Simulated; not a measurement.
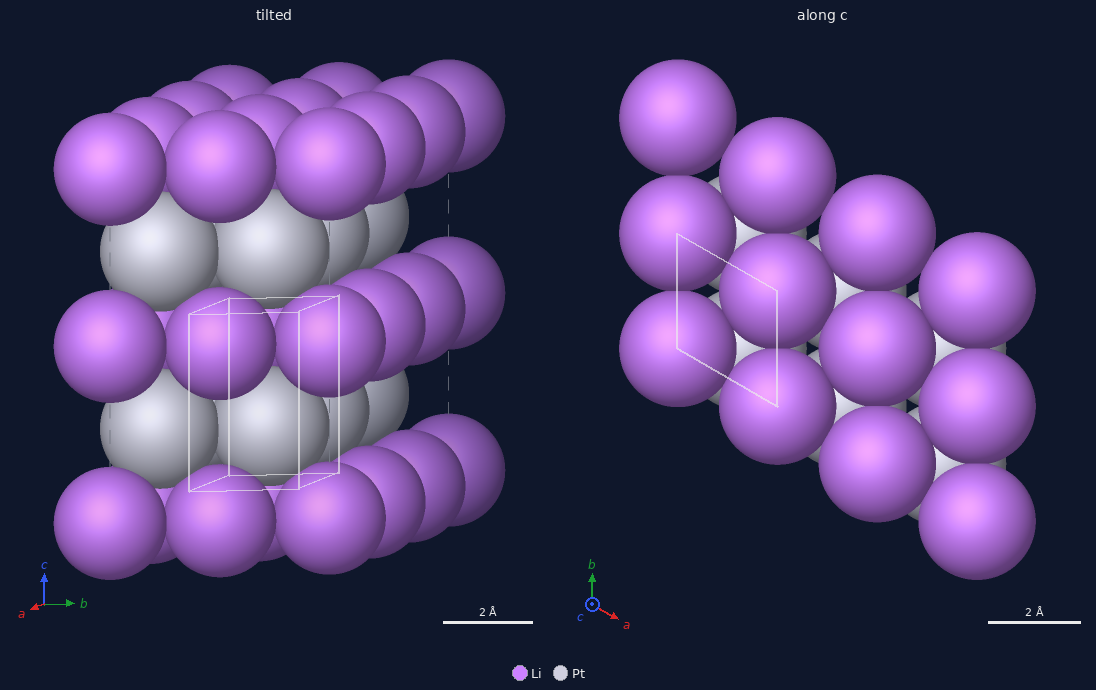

An orthographic space-filling view of the structure, slightly off an axis and along the c axis. A block of 3×2×2 cells is shown, with one conventional unit cell in solid outline.

LiPt, space group P-6m2 (No. 187), a = 2.51 Å, b = 2.51 Å, c = 4.06 Å, α = 90.00°, β = 90.00°, γ = 120.00°.

Level of theory and settings: DFT PBEsol, scalar-relativistic, plane waves, PAW, 420 eV cutoff, a 21×21×12 mesh of k-points, Gaussian smearing of 0.15 eV, no spin polarisation.

**Is it conducting or gapped at this level?**

No gap: in this calculation bands cross the Fermi level.

**Give the pressure and its sign.**

The computed pressure is 50.4 GPa (compressed: it would expand). The stress isn't hydrostatic: its largest component is 65.8 GPa in size.

It derives from a structure as deposited in the Crystallography Open Database. The cell was then strained or its atoms displaced on purpose. It went into a calculation with the program.

At this level of theory the cell isn't at rest (compressed, at 50 GPa), so its distances can differ from those at equilibrium, the more so the softer the solid.

Time and hardware: the PBEsol single point behind this (2 atoms in its input) took 7.7 s of wall time on one thread (processor not recorded). The command was `dft run input.yaml --threads 1 --pin off --max-ram 1228MiB --backend cpu --events-out ev --progress --plain --runs-dir out`. The program was a development build.
